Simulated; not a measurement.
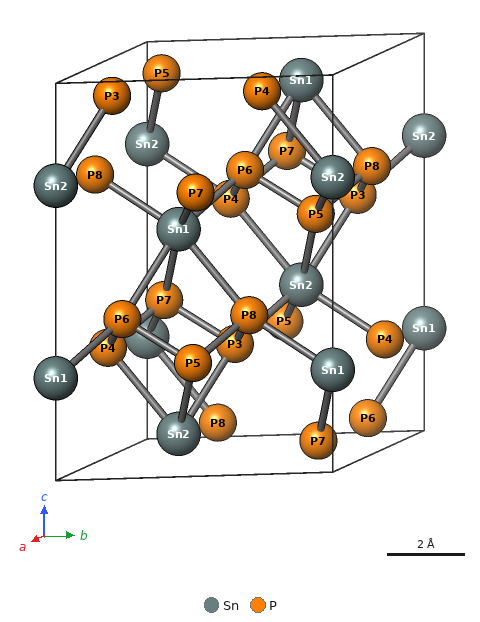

Figure 1. The structure as given in the input (ball-and-stick view of the cell 3 times as large as that of the calculation, set on its symmetry axes, seen slightly off an axis; atoms are numbered from 1 in the order of the input). Near neighbours in the crystal (not all of them lie inside the picture): Sn has 6 P at 2.66 to 2.92 Å; P has 2 P at 2.22 Å and 2 Sn at 2.66 to 2.92 Å.

## Two runs on SnP$_{3}$

System: SnP$_{3}$ (R-3m, 8 atoms in the cell).
Method of run A: DFT PBE, scalar-relativistic, plane waves, PAW, no spin polarisation.

The structure derives from an entry of the Crystallography Open Database. Text and figures count atoms from 1; the logs count them from 0 in places.

Input, run A:
```yaml
crystal:
  lattice:
    - [3.6892503374, 2.1299896754, 3.50417]
    - [-3.6892503374, 2.1299896754, 3.50417]
    - [0.0, -4.2599793508, 3.50417]
  atoms:
    - { symbol: Sn, position: [0.2576, 0.2576, 0.2576] }
    - { symbol: Sn, position: [0.7424, 0.7424, 0.7424] }
    - { symbol: P, position: [0.7967, 0.255, 0.7967] }
    - { symbol: P, position: [0.7967, 0.7967, 0.255] }
    - { symbol: P, position: [0.255, 0.7967, 0.7967] }
    - { symbol: P, position: [0.2033, 0.745, 0.2033] }
    - { symbol: P, position: [0.745, 0.2033, 0.2033] }
    - { symbol: P, position: [0.2033, 0.2033, 0.745] }
basis:
  ecutwfc: 420
kpoints:
  mp_grid: { grid: [3, 3, 3] }
hamiltonian:
  xc: pbe
scf:
  occupations: { method: gaussian, width: 0.1 }
output:
  forces: true
  stress: true
  eigenvalues: true
```

Command:
```bash
dft run input.yaml --threads 4 --pin off --max-ram 9216MiB --backend cpu --events-out ev --progress --plain --runs-dir out
```

Hardware: 4 threads of Arm Neoverse V1, 24 GiB of memory available, shared host.

Output, shortened to warnings, some set-up lines, iterations and results (run A):
```
Basis set: ecut = 420 eV, 3245 PW (Γ), exchange–correlation on 80×80×80 points (8 copies of the dense FFT grid, shifted against one another)
Symmetry: 12 space group operations
k-points: 6 of 27
Initial density: superposition of atomic densities (neutral atoms: chi_scale 0, normalization atom), corrected by the library's trained network
[...]
SCF iter   1: F=—  HF=-16582.691974 eV  |F-HF|=—  |Δ(HF+E_count)|=         —  Δρ=2.92e-3  dr2=2.13e-2  ethr=1.77e-3  ⟨swp⟩=8.8  Hψ=1187  notcnv=0
SCF iter   2: F=—  HF=-16582.685160 eV  |F-HF|=—  |Δ(HF+E_count)|=   6.81e-3  Δρ=1.49e-3  dr2=3.91e-3  ethr=3.68e-5  ⟨swp⟩=2.0  Hψ=452  notcnv=0
SCF iter   3: F=—  HF=-16582.684552 eV  |F-HF|=—  |Δ(HF+E_count)|=   6.08e-4  Δρ=4.56e-4  dr2=3.84e-4  ethr=6.74e-6  ⟨swp⟩=2.0  Hψ=383  notcnv=0
SCF iter   4: F=—  HF=-16582.684533 eV  |F-HF|=—  |Δ(HF+E_count)|=   1.90e-5  Δρ=1.66e-4  dr2=3.86e-5  ethr=6.61e-7  ⟨swp⟩=3.0  Hψ=461  notcnv=0
SCF iter   5: F=—  HF=-16582.684535 eV  |F-HF|=—  |Δ(HF+E_count)|=   1.72e-6  Δρ=3.24e-5  dr2=1.82e-6  ethr=6.66e-8  ⟨swp⟩=2.0  Hψ=389  notcnv=0
SCF iter   6: F=—  HF=-16582.684536 eV  |F-HF|=—  |Δ(HF+E_count)|=   6.83e-7  Δρ=1.34e-5  dr2=2.81e-7  ethr=3.14e-9  ⟨swp⟩=2.0  Hψ=390  notcnv=0
SCF iter   7: F=-16582.684536 eV  HF=-16582.684536 eV  |F-HF|=7.55e-9  |Δ(HF+E_count)|=   3.92e-8  Δρ=1.78e-6  dr2=5.51e-9  ethr=1.72e-10  ⟨swp⟩=10.8  Hψ=1129  notcnv=0
SCF 1 converged in 7 iterations: F = -16582.684536 eV  dr2 = 5.51e-9
SCF converged after 7 iterations
Free energy (F): -16582.684536 eV
Harris-Foulkes:  -16582.684536 eV  (|F-HF|=7.55e-9)
Internal energy: -16582.663684 eV  (E = F + TS)
E sigma→0 (E₀):  -16582.674110 eV
Entropy (-TS):   -0.020851 eV (-2.606 meV/atom)
Fermi energy:    8.950654 eV
--- Per-component energies (eV) ---
  E_band       = -151.533878
  E_kinetic    = 794.502631
  E_local      = -2515.379438  (includes V_loc(G=0)·N_el)
  E_nonlocal   = 138.924751
  E_hartree    = 1371.702934
  E_xc         = -1133.796753
  E_vxc        = -556.478990  (∫ρ·V_xc dr)
  E_paw        = -11689.243578  (= ΣΔE_a)
  E_vpaw       = -756.508185  (= ΣTr[D̂ρ^β])
  E_aug_tail   = 0.000018  (compensation charges beyond the density's cutoff)
  E_ewald      = -3549.374248
  E_smearing   = -0.020851  (= −TS)
  E_closure    = -0.000000  (closes the sum)
  Σ components = -16582.684536   (vs F -16582.684536, Δ=0.00e0)
--- Forces (eV/Å), atoms counted from 1 ---
  atom   1  Sn    -0.00000000    -0.00000000    -0.21394236
  atom   2  Sn     0.00000000     0.00000000     0.21394236
  atom   3  P      0.07481782    -0.04319609     0.01058448
  atom   4  P      0.00000000     0.08639218     0.01058448
  atom   5  P     -0.07481782    -0.04319609     0.01058448
  atom   6  P     -0.07481782     0.04319609    -0.01058448
  atom   7  P      0.07481782     0.04319609    -0.01058448
  atom   8  P     -0.00000000    -0.08639218    -0.01058448
  max |Σ_I F_I| component: 3.12e-17 eV/Å
--- Stress (GPa, compression-positive) ---
        2.626802       0.000000       0.000000
        0.000000       2.626802       0.000000
       -0.000000      -0.000000       1.965108
  P = ⅓ Tr σ = 2.4062 GPa (24.062 kbar)
```

For run B the input was changed thus:
```diff
-    - [3.6892503374, 2.1299896754, 3.50417]
-    - [-3.6892503374, 2.1299896754, 3.50417]
-    - [0.0, -4.2599793508, 3.50417]
+    - [3.7214991578, 2.1486085405, 3.6086547417]
+    - [-3.7214991578, 2.1486085405, 3.6086547417]
+    - [0.0, -4.2972170811, 3.6086547417]
-    - { symbol: Sn, position: [0.2576, 0.2576, 0.2576] }
-    - { symbol: Sn, position: [0.7424, 0.7424, 0.7424] }
-    - { symbol: P, position: [0.7967, 0.255, 0.7967] }
-    - { symbol: P, position: [0.7967, 0.7967, 0.255] }
-    - { symbol: P, position: [0.255, 0.7967, 0.7967] }
-    - { symbol: P, position: [0.2033, 0.745, 0.2033] }
-    - { symbol: P, position: [0.745, 0.2033, 0.2033] }
-    - { symbol: P, position: [0.2033, 0.2033, 0.745] }
+    - { symbol: Sn, position: [0.2536582274, 0.2536582274, 0.2536582274] }
+    - { symbol: Sn, position: [0.7463417726, 0.7463417726, 0.7463417726] }
+    - { symbol: P, position: [0.7983261901, 0.2577636377, 0.7983261901] }
+    - { symbol: P, position: [0.7983261901, 0.7983261901, 0.2577636377] }
+    - { symbol: P, position: [0.2577636377, 0.7983261901, 0.7983261901] }
+    - { symbol: P, position: [0.2016738099, 0.7422363623, 0.2016738099] }
+    - { symbol: P, position: [0.7422363623, 0.2016738099, 0.2016738099] }
+    - { symbol: P, position: [0.2016738099, 0.2016738099, 0.7422363623] }
-  mp_grid: { grid: [3, 3, 3] }
+  mp_grid: { grid: [6, 6, 6] }
+  convergence: { dr2_threshold: 1.0e-11 }
```

What does this change do to the results?

With the same functional and potentials, run B lies 14.0 meV per atom lower (other lines of the input change too). The pressure goes from 2.41 to 0.01 GPa. The largest force goes from 0.214 to 0.001 eV/Å. The volume per atom goes from 20.65 to 21.64 Å³. The SCF takes 12 iterations against 7. The irreducible k-points go from 6 to 32. The plane waves at Γ go from 3245 to 3421.

Output, shortened to warnings, some set-up lines, iterations and results (run B):
```
Basis set: ecut = 420 eV, 3421 PW (Γ), exchange–correlation on 80×80×80 points (8 copies of the dense FFT grid, shifted against one another)
Symmetry: 12 space group operations
k-points: 32 of 216
Initial density: superposition of atomic densities (neutral atoms: chi_scale 0, normalization atom), corrected by the library's trained network
[...]
SCF iter   1: F=—  HF=-16582.798538 eV  |F-HF|=—  |Δ(HF+E_count)|=         —  Δρ=2.19e-3  dr2=8.29e-3  ethr=1.77e-3  ⟨swp⟩=9.5  Hψ=6441  notcnv=0  defer=1
SCF iter   2: F=—  HF=-16582.796133 eV  |F-HF|=—  |Δ(HF+E_count)|=   2.41e-3  Δρ=1.19e-3  dr2=2.06e-3  ethr=1.43e-5  ⟨swp⟩=2.9  Hψ=2486  notcnv=0  defer=4
SCF iter   3: F=—  HF=-16582.796563 eV  |F-HF|=—  |Δ(HF+E_count)|=   4.30e-4  Δρ=4.89e-4  dr2=4.83e-4  ethr=3.56e-6  ⟨swp⟩=2.0  Hψ=2016  notcnv=0  defer=4
SCF iter   4: F=—  HF=-16582.796553 eV  |F-HF|=—  |Δ(HF+E_count)|=   9.75e-6  Δρ=2.05e-4  dr2=9.59e-5  ethr=8.32e-7  ⟨swp⟩=2.9  Hψ=2095  notcnv=0  defer=4
SCF iter   5: F=—  HF=-16582.796518 eV  |F-HF|=—  |Δ(HF+E_count)|=   3.47e-5  Δρ=4.98e-5  dr2=7.62e-6  ethr=1.65e-7  ⟨swp⟩=2.0  Hψ=2056  notcnv=0  defer=4
SCF iter   6: F=—  HF=-16582.796521 eV  |F-HF|=—  |Δ(HF+E_count)|=   3.18e-6  Δρ=2.22e-5  dr2=1.16e-6  ethr=1.31e-8  ⟨swp⟩=2.1  Hψ=1633  notcnv=0  defer=4
SCF iter   7: F=—  HF=-16582.796521 eV  |F-HF|=—  |Δ(HF+E_count)|=   2.08e-7  Δρ=5.19e-6  dr2=9.45e-8  ethr=2.01e-9  ⟨swp⟩=2.0  Hψ=2047  notcnv=0  defer=4
SCF iter   8: F=—  HF=-16582.796521 eV  |F-HF|=—  |Δ(HF+E_count)|=   6.32e-8  Δρ=1.31e-6  dr2=5.83e-9  ethr=1.63e-10  ⟨swp⟩=3.0  Hψ=2572  notcnv=0  defer=4
SCF iter   9: F=—  HF=-16582.796521 eV  |F-HF|=—  |Δ(HF+E_count)|=   4.95e-9  Δρ=4.39e-7  dr2=7.08e-10  ethr=1.01e-11  ⟨swp⟩=2.7  Hψ=2027  notcnv=0  defer=4
SCF iter  10: F=—  HF=-16582.796521 eV  |F-HF|=—  |Δ(HF+E_count)|=  2.51e-10  Δρ=1.64e-7  dr2=6.99e-11  ethr=1.22e-12  ⟨swp⟩=2.0  Hψ=2065  notcnv=0  defer=4
SCF iter  11: F=—  HF=-16582.796521 eV  |F-HF|=—  |Δ(HF+E_count)|=  7.28e-12  Δρ=5.20e-8  dr2=1.07e-11  ethr=1.00e-12  ⟨swp⟩=13.9  Hψ=7501  notcnv=0
SCF iter  12: F=-16582.796521 eV  HF=-16582.796521 eV  |F-HF|=3.64e-12  |Δ(HF+E_count)|=  3.64e-12  Δρ=1.22e-8  dr2=3.34e-13  ethr=1.00e-12  ⟨swp⟩=6.5  Hψ=5115  notcnv=0
SCF 1 converged in 12 iterations: F = -16582.796521 eV  dr2 = 3.34e-13
SCF converged after 12 iterations
Free energy (F): -16582.796521 eV
Harris-Foulkes:  -16582.796521 eV  (|F-HF|=3.64e-12)
Internal energy: -16582.784734 eV  (E = F + TS)
E sigma→0 (E₀):  -16582.790628 eV
Entropy (-TS):   -0.011787 eV (-1.473 meV/atom)
Fermi energy:    8.359314 eV
--- Per-component energies (eV) ---
  E_band       = -183.615906
  E_kinetic    = 789.679870
  E_local      = -2608.550266  (includes V_loc(G=0)·N_el)
  E_nonlocal   = 138.496489
  E_hartree    = 1402.951235
  E_xc         = -1131.859162
  E_vxc        = -553.779149  (∫ρ·V_xc dr)
  E_paw        = -11688.453310  (= ΣΔE_a)
  E_vpaw       = -755.365345  (= ΣTr[D̂ρ^β])
  E_aug_tail   = 0.000018  (compensation charges beyond the density's cutoff)
  E_ewald      = -3485.049607
  E_smearing   = -0.011787  (= −TS)
  E_closure    = 0.000000  (closes the sum)
  Σ components = -16582.796521   (vs F -16582.796521, Δ=0.00e0)
--- Forces (eV/Å), atoms counted from 1 ---
  atom   1  Sn     0.00000000    -0.00000000     0.00068689
  atom   2  Sn     0.00000000     0.00000000    -0.00068689
  atom   3  P     -0.00011656     0.00006730     0.00018164
  atom   4  P     -0.00000000    -0.00013459     0.00018164
  atom   5  P      0.00011656     0.00006730     0.00018164
  atom   6  P      0.00011656    -0.00006730    -0.00018164
  atom   7  P     -0.00011656    -0.00006730    -0.00018164
  atom   8  P     -0.00000000     0.00013459    -0.00018164
  max |Σ_I F_I| component: 4.63e-17 eV/Å
--- Stress (GPa, compression-positive) ---
        0.006152       0.000000       0.000000
        0.000000       0.006152      -0.000000
        0.000000      -0.000000       0.028291
  P = ⅓ Tr σ = 0.0135 GPa (0.135 kbar)
```

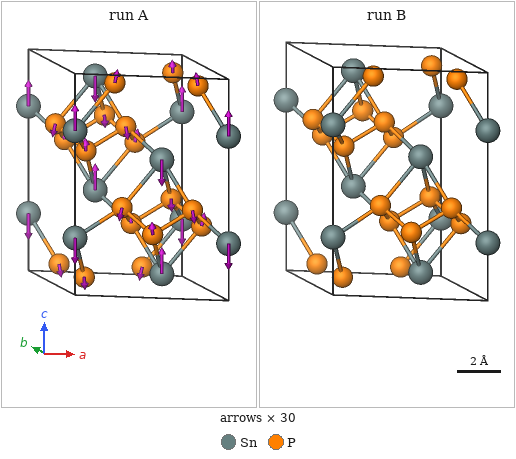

Figure 2. The two input geometries at one scale (ball-and-stick view of the cell 3 times as large as that of the calculation, set on its symmetry axes, seen slightly off an axis). The pink arrows on the first give the shifts of the atoms relative to the cell, with their mean removed, magnified 30 times. The largest moves relative to the cell, 0.043 Å, are those of Sn atoms. By element the largest moves are Sn 0.043 Å, P 0.022 Å. (The mean shift of all atoms is removed.) The drawn cell changes as follows: a = b 7.379 → 7.443 Å (+0.9 %), c 10.513 → 10.826 Å (+3.0 %); the volume changes by +4.8 %. Among the contacts that change: P–Sn 2.924 → 2.971 Å, P–Sn 2.662 → 2.706 Å, P–P 2.223 → 2.236 Å.

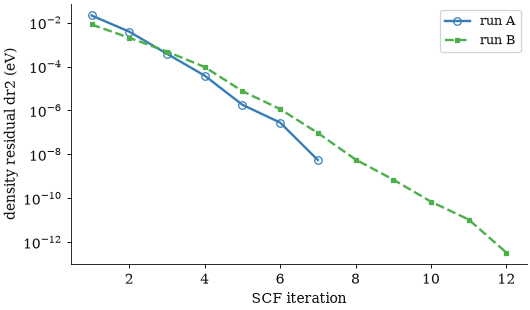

Figure 3. Convergence of the two runs: density residual dr2 against the SCF iteration. Run A takes 7 iterations in all, and run B takes 12.

The two runs side by side:

```csv
quantity,run A,run B
outcome,converged,converged
free energy per atom (eV),−2072.8356,−2072.8496
"energy per atom, smearing taken to zero (eV)",−2072.8343,−2072.8488
gap on the mesh (eV),0.00,0.00
pressure (GPa),2.41,0.01
volume per atom (Å³),20.65,21.64
largest force (eV/Å),0.214,0.001
SCF iterations,7,12
irreducible k-points,6,32
plane waves at Γ,3245,3421
wall time (shared host),0.93 s,5.8 s
```
